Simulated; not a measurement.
## EuH$_{3}$Pd (Pm-3m): the states at the Fermi level

```xyz
5
Lattice="3.8001 0.0000 0.0000 0.0000 3.8001 0.0000 0.0000 0.0000 3.8001" Properties=species:S:1:pos:R:3 pbc="T T T"
Eu    1.9001    1.9001    1.9001
H     1.9001    0.0000    0.0000
H     0.0000    1.9001    0.0000
H     0.0000    0.0000    1.9001
Pd    0.0000    0.0000    0.0000
```

Theory: DFT PBE, scalar-relativistic, plane waves, PAW; levels and slopes on a dense k mesh at the converged density. Collinear spin polarisation. k mesh for the levels: 28×28×28. Unrelaxed database geometry.

### 1. The sheets

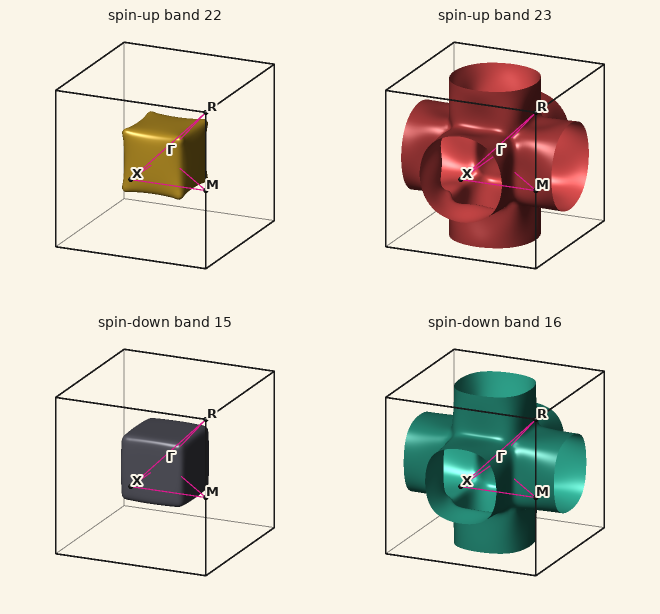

The figure shows the computed Fermi surface of this crystal. Each panel holds one band. The brighter face of a sheet looks towards empty states.

Q: What does each sheet look like, and where are the electron and hole pockets?

A: Four bands cross the Fermi level; this is a three-dimensional metal.

Spin-up band 22: one hole pocket centred at Γ (6.6 % of the zone).
Spin-up band 23: a sheet that is open in all directions, neither an electron nor a hole pocket (the band is filled at R and M and empty at Γ and X).
Spin-down band 15: one hole pocket centred at Γ (6.9 % of the zone).
Spin-down band 16: a multiply connected open sheet, with filled and empty regions both running through the repeated zones in all directions (the band is filled at R and M and empty at Γ and X).

### 2. The two spins

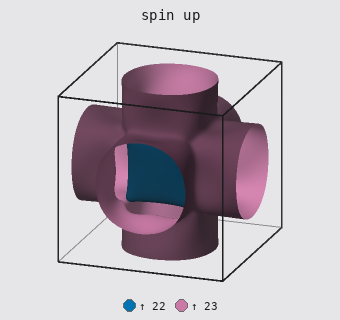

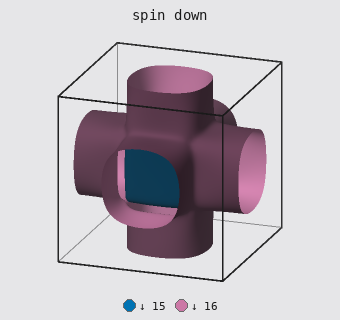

Spin-resolved Fermi surfaces of this crystal; the net moment is 7.0 μB per cell, and spin up is the majority channel.

Q: How do the two spin channels differ at the Fermi level?

A: Spin up has two and spin down two bands crossing, with 1.4 and 0.34 states/eV per cell, so (N↑ − N↓)/(N↑ + N↓) = 0.60.

### 3. Weight on the atoms

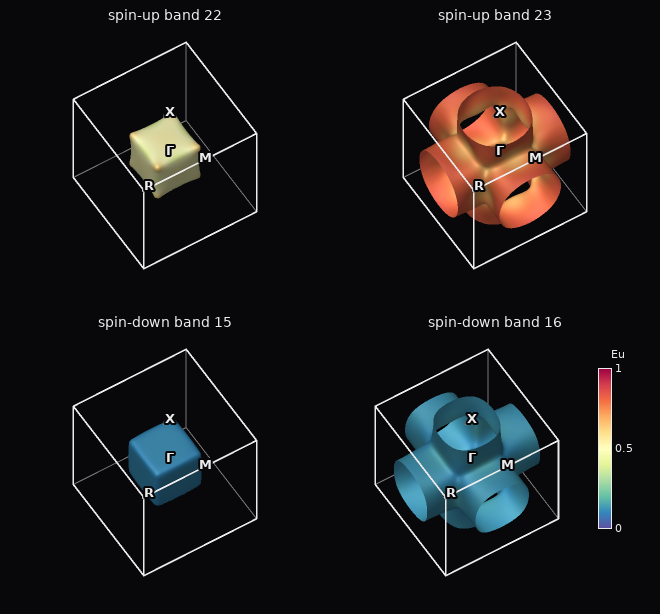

Fermi surface of this crystal, coloured by the weight of the states on Eu (Voronoi cells).

Q: On which elements do the states at the Fermi level lie?

A: Spin-up band 22: Eu (51 %), Pd (26 %) and H (24 %). Spin-up band 23: Eu (77 %), H (15 %) and Pd (9 %). Spin-down band 15: Pd (46 %), H (43 %) and Eu (11 %). Spin-down band 16: H (45 %), Pd (42 %) and Eu (13 %).

### 4. Cuts and bands

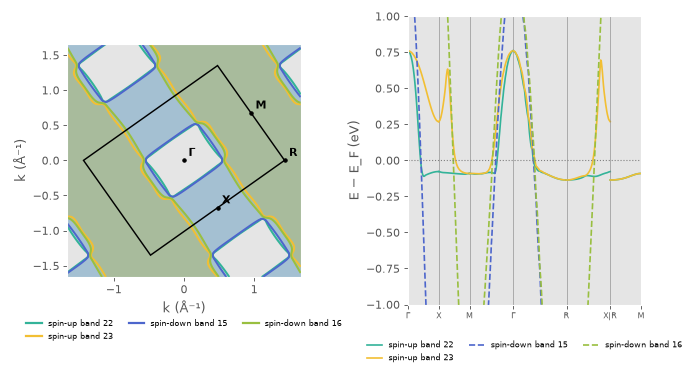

This crystal: cut through the Fermi surface in the plane through Γ, R and M, filled states shaded, and the bands that cross the Fermi level.

Q: For each band, read its level at the labelled points (eV from the Fermi level).

A:
```
             band      Γ      R      M      X
  spin-up band 22  +0.76  −0.14  −0.09  −0.08
  spin-up band 23  +0.76  −0.14  −0.09  +0.27
spin-down band 15  above  below  below  below
spin-down band 16  above  below  below  above
```

Negative values are filled states; "above" and "below" lie outside the plotted window.

The f electrons are treated as band states by a semilocal functional, which places them too near the Fermi level in most such compounds. The run ends with a net moment of 7.0 μB a cell, the order reached from its starting moments, not necessarily the lowest. Spin-orbit coupling is left out; with Eu and Pd it can split, shift or remove sheets. Necks and pockets thinner than about two mesh steps aren't resolved, so separate pockets may in truth be joined.

Cost: 87 s on 2 threads of Arm Neoverse N1, with other jobs on the host, peak memory 0.98 GiB.
